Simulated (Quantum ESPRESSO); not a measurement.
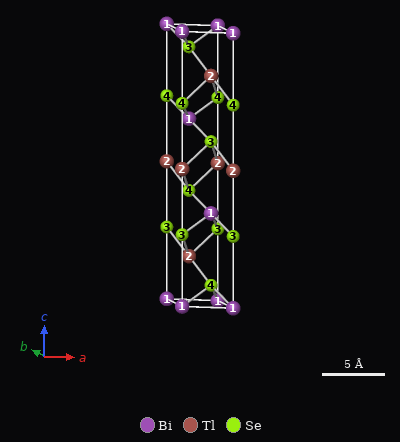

Figure 1. The input geometry (ball-and-stick view of the cell 3 times as large as that of the calculation, set on its symmetry axes, seen slightly off an axis; atoms are numbered from 1 in the order of the input).

# TlBiSe$_{2}$: relaxation of cell and atoms (part 1 of 2)

- system: TlBiSe$_{2}$ (R-3m, 4 atoms in the cell)
- method: Kohn-Sham DFT of a periodic cell, rev-vdW-DF2, PseudoDojo 0.4.1 SR PBE standard, no spin polarisation (Quantum ESPRESSO 7.5)

The structure derives from a Materials Project entry.

Log:
```
This program is part of the open-source Quantum ESPRESSO suite
     for quantum simulation of materials; please cite
         "P. Giannozzi et al., J. Phys.:Condens. Matter 21 395502 (2009);
         "P. Giannozzi et al., J. Phys.:Condens. Matter 29 465901 (2017);
         "P. Giannozzi et al., J. Chem. Phys. 152 154105 (2020);
          URL
     in publications or presentations arising from this work. More details at

     IMPORTANT: XC functional enforced from input :
     Exchange-correlation= VDW-DF2-B86R
                           (   1   4  26   0   2   0   0)
     Any further DFT definition will be discarded
     Please, verify this is what you really want

     Message from routine setup:
     using ibrav=0 with symmetry is DISCOURAGED, use correct ibrav instead

     G-vector sticks info
     --------------------
     sticks:   dense  smooth     PW     G-vecs:    dense   smooth      PW
     Sum        3211    3211    909                87601    87601   13191

     Using Slab Decomposition

     bravais-lattice index     =            0
     lattice parameter (alat)  =      15.0758  a.u.
     unit-cell volume          =     812.9085 (a.u.)^3
     number of atoms/cell      =            4
     number of atomic types    =            3
     number of electrons       =        60.00
     number of Kohn-Sham states=           40
     kinetic-energy cutoff     =      86.0000  Ry
     charge density cutoff     =     344.0000  Ry
     scf convergence threshold =      8.0E-10
     mixing beta               =       0.5000
     number of iterations used =            8  plain     mixing
     energy convergence thresh.=      1.0E-05
     force convergence thresh. =      4.0E-04
     press convergence thresh. =      3.0E-01
     Exchange-correlation= VDW-DF2-B86R
                           (   1   4  26   0   2   0   0)
     nstep                     =           40

     celldm(1)=  15.075788  celldm(2)=   0.000000  celldm(3)=   0.000000
     celldm(4)=   0.000000  celldm(5)=   0.000000  celldm(6)=   0.000000

     crystal axes: (cart. coord. in units of alat)
               a(1) = (   0.268392   0.154956   0.950765 )
               a(2) = (  -0.268392   0.154956   0.950765 )
               a(3) = (   0.000000  -0.309912   0.950765 )

     reciprocal axes: (cart. coord. in units 2 pi/alat)
               b(1) = (  1.862950  1.075575  0.350595 )
               b(2) = ( -1.862950  1.075575  0.350595 )
               b(3) = (  0.000000 -2.151149  0.350595 )

     PseudoPot. # 1 for Bi read from file:
     Bi.upf
     Pseudo is Norm-conserving + core correction, Zval = 15.0
     Generated using ONCVPSP code by D. R. Hamann
     Using radial grid of 1490 points,  6 beta functions with:
                l(1) =   0
                l(2) =   0
                l(3) =   1
                l(4) =   1
                l(5) =   2
                l(6) =   2

     PseudoPot. # 2 for Tl read from file:
     Tl.upf
     Pseudo is Norm-conserving + core correction, Zval = 13.0
     Generated using ONCVPSP code by D. R. Hamann
     Using radial grid of 2032 points,  6 beta functions with:
                l(1) =   0
                l(2) =   0
                l(3) =   1
                l(4) =   1
                l(5) =   2
                l(6) =   2

     PseudoPot. # 3 for Se read from file:
     Se.upf
     Pseudo is Norm-conserving + core correction, Zval = 16.0
     Generated using ONCVPSP code by D. R. Hamann
     Using radial grid of 1214 points,  6 beta functions with:
                l(1) =   0
                l(2) =   0
                l(3) =   1
                l(4) =   1
                l(5) =   2
                l(6) =   2

     atomic species   valence    mass     pseudopotential
     Bi               15.00   208.98040     Bi( 1.00)
     Tl               13.00   204.38000     Tl( 1.00)
     Se               16.00    78.97100     Se( 1.00)

     12 Sym. Ops., with inversion, found

   Cartesian axes

     site n.     atom                  positions (alat units)
         1        Bi     tau(   1) = (   0.0000000   0.0000000   0.0000000  )
         2        Tl     tau(   2) = (   0.0000000   0.0000000   1.4261479  )
         3        Se     tau(   3) = (   0.0000000   0.0000000   0.7450093  )
         4        Se     tau(   4) = (   0.0000000   0.0000000   2.1072866  )

     number of k points=     6  Fermi-Dirac smearing, width (Ry)=  0.0037
                       cart. coord. in units 2pi/alat
        k(    1) = (   0.0000000   0.0000000   0.0000000), wk =   0.0740741
        k(    2) = (   0.0000000  -0.7170498   0.1168649), wk =   0.4444444
        k(    3) = (  -0.6209833  -0.3585249   0.2337298), wk =   0.4444444
        k(    4) = (  -0.6209833   1.0755747  -0.0000000), wk =   0.4444444
        k(    5) = (  -0.0000000  -0.0000000   0.3505948), wk =   0.1481481
        k(    6) = (  -0.0000000   1.4340995   0.1168649), wk =   0.4444444

     Dense  grid:    87601 G-vectors     FFT dimensions: (  90,  90,  90)

     Initial potential from superposition of free atoms

     starting charge      59.9940, renormalised to      60.0000

     %%%%%%%%%%%%%%%%%%%%%%%%%%%%%%%%%%%%%%%%%%%%%%%%%%%%%%%%%%%%%%%%%%%%%%%%
     %                                                                      %
     % You are using vdW-DF, which was implemented by the Thonhauser group. %
     % Please cite the following two papers that made this development      %
     % possible and the two reviews that describe the various versions:     %
     %                                                                      %
     %   T. Thonhauser et al., PRL 115, 136402 (2015).                      %
     %   T. Thonhauser et al., PRB 76, 125112 (2007).                       %
     %   K. Berland et al., Rep. Prog. Phys. 78, 066501 (2015).             %
     %   D.C. Langreth et al., J. Phys.: Condens. Matter 21, 084203 (2009). %
     %                                                                      %
     % If you are calculating stress with vdW-DF, please also cite:         %
     %                                                                      %
     %   R. Sabatini et al., J. Phys.: Condens. Matter 24, 424209 (2012).   %
     %                                                                      %
     %%%%%%%%%%%%%%%%%%%%%%%%%%%%%%%%%%%%%%%%%%%%%%%%%%%%%%%%%%%%%%%%%%%%%%%%

     %%%%%%%%%%%%%%%%%%%%%%%%%%%%%%%%%%%%%%%%%%%%%%%%%%%%%%%%%%%%%%%%%%%%%%%%
     %                                                                      %
     %  vdW-DF NEWS:                                                        %
     %                                                                      %
     %  * vdW-DF3 is now available. DOI: 10.1021/acs.jctc.0c00471           %
     %    use with input_dft = 'vdW-DF3-opt1' or 'vdW-DF3-opt2'             %
     %                                                                      %
     %  * Unscreened and range-separated hybrid vdW-DF-cx functionals       %
     %    DOI: 10.1063/1.4986522 and 10.1088/1361-648X/ac2ad2               %
     %    use with input_dft = 'vdW-DF-cx0'    and 'vdW-DF-ahcx'            %
     %  * Unscreened and range-separated hybrid vdW-DF2-b86r functionals    %
     %    DOI: 10.1063/1.4986522 and DOI: 10.1103/PhysRevX.12.041003        %
     %    use with input_dft = 'vdW-DF2-br0' and 'vdW-DF2-ahbr'             %
     %                                                                      %
     %%%%%%%%%%%%%%%%%%%%%%%%%%%%%%%%%%%%%%%%%%%%%%%%%%%%%%%%%%%%%%%%%%%%%%%%

     Starting wfcs are   36 randomized atomic wfcs +    4 random wfcs

     Self-consistent Calculation

     iteration #  1     ecut=    86.00 Ry     beta= 0.50
     Davidson diagonalization with overlap
     ethr =  1.00E-02,  avg # of iterations =  6.0

     Threshold (ethr) on eigenvalues was too large:
     Diagonalizing with lowered threshold

     Davidson diagonalization with overlap
     ethr =  3.46E-04,  avg # of iterations =  2.0

     total energy              =    -770.37313043 Ry
     estimated scf accuracy    <       0.20442261 Ry

     iteration #  2     ecut=    86.00 Ry     beta= 0.50
     Davidson diagonalization with overlap
     ethr =  3.41E-04,  avg # of iterations =  5.7

     total energy              =    -770.41854505 Ry
     estimated scf accuracy    <       0.07079499 Ry

     iteration #  3     ecut=    86.00 Ry     beta= 0.50
     Davidson diagonalization with overlap
     ethr =  1.18E-04,  avg # of iterations =  2.0

     total energy              =    -770.43475365 Ry
     estimated scf accuracy    <       0.01160277 Ry

     iteration #  4     ecut=    86.00 Ry     beta= 0.50
     Davidson diagonalization with overlap
     ethr =  1.93E-05,  avg # of iterations =  3.2

     total energy              =    -770.43663019 Ry
     estimated scf accuracy    <       0.00073547 Ry

     iteration #  5     ecut=    86.00 Ry     beta= 0.50
     Davidson diagonalization with overlap
     ethr =  1.23E-06,  avg # of iterations =  7.5

     total energy              =    -770.43673295 Ry
     estimated scf accuracy    <       0.00003903 Ry

     iteration #  6     ecut=    86.00 Ry     beta= 0.50
     Davidson diagonalization with overlap
     ethr =  6.50E-08,  avg # of iterations =  1.8

     total energy              =    -770.43673888 Ry
     estimated scf accuracy    <       0.00000539 Ry

     iteration #  7     ecut=    86.00 Ry     beta= 0.50
     Davidson diagonalization with overlap
     ethr =  8.99E-09,  avg # of iterations =  2.0

     total energy              =    -770.43673964 Ry
     estimated scf accuracy    <       0.00000048 Ry

     iteration #  8     ecut=    86.00 Ry     beta= 0.50
     Davidson diagonalization with overlap
     ethr =  8.00E-10,  avg # of iterations =  2.0

     total energy              =    -770.43673972 Ry
     estimated scf accuracy    <          7.3E-09 Ry

     iteration #  9     ecut=    86.00 Ry     beta= 0.50
     Davidson diagonalization with overlap
     ethr =  1.22E-11,  avg # of iterations =  3.5

     total energy              =    -770.43673972 Ry
     estimated scf accuracy    <          2.4E-09 Ry

     iteration # 10     ecut=    86.00 Ry     beta= 0.50
     Davidson diagonalization with overlap
     ethr =  3.98E-12,  avg # of iterations =  2.0

     End of self-consistent calculation

          k = 0.0000 0.0000 0.0000 ( 10885 PWs)   bands (ev):

   -38.4002 -38.4001 -38.3991 -38.3991 -38.3990 -38.3990 -38.3901 -38.3901
   -38.3901 -38.3901 -14.5682 -14.5682 -14.5608 -14.5522 -14.5522  -5.5077
    -4.0436  -2.4160  -2.4160  -2.3782  -2.3456  -2.3456  -0.9712   2.8167
     6.4717   6.5190   6.5190   7.1479   7.1479   8.3924   8.6297  10.0857
    10.0857  13.4332  13.9499  13.9499  14.9766  15.3862  15.3862  16.6145

          k = 0.0000-0.7170 0.1169 ( 10949 PWs)   bands (ev):

   -38.4001 -38.4001 -38.3991 -38.3991 -38.3991 -38.3990 -38.3901 -38.3901
   -38.3900 -38.3900 -14.5771 -14.5602 -14.5568 -14.5515 -14.5512  -4.7127
    -3.8921  -2.4227  -2.3665  -2.3442  -2.3435  -2.3143  -1.6271   2.7539
     4.1649   5.5388   6.1357   6.7268   6.8692   7.2176  10.2390  10.7607
    11.2796  12.4260  13.0373  13.4860  13.8295  15.5050  16.8521  17.6140

          k =-0.6210-0.3585 0.2337 ( 10946 PWs)   bands (ev):

   -38.4001 -38.4001 -38.3991 -38.3991 -38.3991 -38.3990 -38.3901 -38.3901
   -38.3900 -38.3900 -14.5771 -14.5602 -14.5568 -14.5515 -14.5512  -4.6920
    -3.9339  -2.4240  -2.3662  -2.3441  -2.3404  -2.2905  -1.6213   2.6658
     4.3293   5.4415   5.7764   6.8961   7.0890   7.6305   9.8481  10.5421
    10.8419  12.6556  13.2652  13.3600  13.7554  15.6426  16.9761  17.4705

          k =-0.6210 1.0756-0.0000 ( 10980 PWs)   bands (ev):

   -38.4001 -38.4001 -38.3992 -38.3991 -38.3991 -38.3990 -38.3901 -38.3900
   -38.3900 -38.3900 -14.5675 -14.5675 -14.5549 -14.5549 -14.5495  -3.9029
    -3.9029  -2.4994  -2.3680  -2.3475  -2.3306  -2.2970  -2.2595   2.8944
     4.2243   4.6534   4.8928   6.3921   6.8782   7.5806  10.0500  10.9551
    11.4516  12.5376  12.6602  13.7788  15.4487  16.0088  16.0703  18.0385

          k =-0.0000-0.0000 0.3506 ( 10926 PWs)   bands (ev):

   -38.4002 -38.4002 -38.3991 -38.3991 -38.3990 -38.3990 -38.3901 -38.3901
   -38.3901 -38.3901 -14.5682 -14.5682 -14.5608 -14.5522 -14.5522  -5.4654
    -4.1552  -2.4161  -2.4161  -2.3781  -2.3456  -2.3456  -0.7802   2.5716
     6.5494   6.5494   6.7306   7.0798   7.0798   7.8255   9.4386  10.2721
    10.2721  12.2474  13.4077  13.4077  15.2534  15.7431  15.7431  15.8273

          k =-0.0000 1.4341 0.1169 ( 10928 PWs)   bands (ev):

   -38.4001 -38.4001 -38.3991 -38.3991 -38.3991 -38.3990 -38.3901 -38.3901
   -38.3900 -38.3900 -14.5771 -14.5602 -14.5568 -14.5515 -14.5512  -4.6994
    -3.8869  -2.4679  -2.3774  -2.3662  -2.3442  -2.3406  -1.5501   2.7448
     4.7346   5.4358   5.4594   6.3161   7.1145   7.7921   9.5427  10.6992
    11.9554  12.0231  13.0270  13.6999  13.8035  16.2742  17.1661  17.5926

     the Fermi energy is     8.5111 ev

!    total energy              =    -770.43673972 Ry
     estimated scf accuracy    <          1.2E-10 Ry
     smearing contrib. (-TS)   =      -0.00015876 Ry
     internal energy E=F+TS    =    -770.43658096 Ry

     The total energy is F=E-TS. E is the sum of the following terms:
     one-electron contribution =    -376.63560979 Ry
     hartree contribution      =     212.80233098 Ry
     xc contribution           =    -178.03591370 Ry
     ewald contribution        =    -428.56738845 Ry

     convergence has been achieved in  10 iterations

     Forces acting on atoms (cartesian axes, Ry/au):
```

Time and hardware: the rev-vdW-DF2 cell relaxation behind this (4 atoms in its input) took 33 min (wall time) on one thread of Arm Neoverse V1. The command was `OMP_NUM_THREADS=1 pw.x -in pw.in > pw.out`. The host was shared with other jobs.
